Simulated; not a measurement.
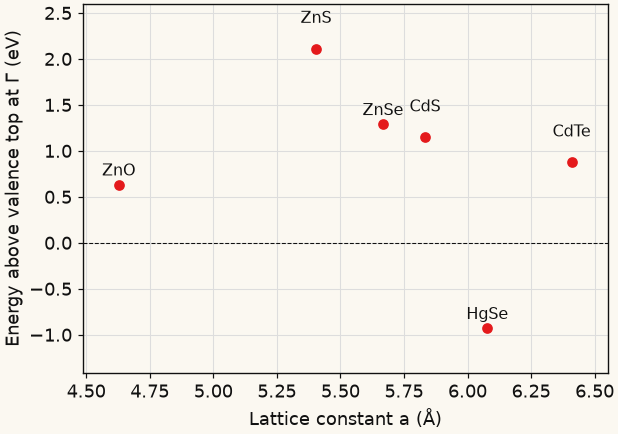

Lowest conduction level at Γ, counted from the valence-band top at Γ, for six zincblende crystals against the lattice constant, each in its database cell. A negative value at Γ means that the s-like level, then filled, lies under the p-like triplet: the bands are inverted and there is no gap. All by the program with PBE, without spin-orbit coupling, no moments; potentials: built-in PAW set (ZnO); built-in PAW (ZnS, ZnSe, CdS, HgSe and CdTe).

Question: Does the value at Γ follow the lattice constant?

Answer: No: there is no clear trend (correlation −0.25). More than one element changes from compound to compound, so size isn't the only cause. The lowest value is −0.93 eV (HgSe) and the highest 2.11 eV (ZnS).

```
compound  a (Å)    k mesh  Γ (eV)
     ZnO  4.629  10×10×10    0.63
     ZnS  5.404     9×9×9    2.11
    ZnSe  5.668     8×8×8    1.29
     CdS  5.833     8×8×8    1.15
    HgSe  6.078     8×8×8   −0.93
    CdTe  6.410     7×7×7    0.87
```

Spin-orbit coupling is left out, which matters for Hg, Te and Se. LDA, GGA and most meta-GGA functionals understate gaps. The usual form of ZnO is wurtzite. The usual form of CdS is wurtzite, though both occur.

Cost: 6 timed runs behind this (inputs of 2 atoms) needed 1.4 to 10 s of wall time each (median 2.7 s), on one thread of Intel Xeon at 2.3 GHz (where recorded). Some hosts were shared, so the times are rough. The program was a development build.
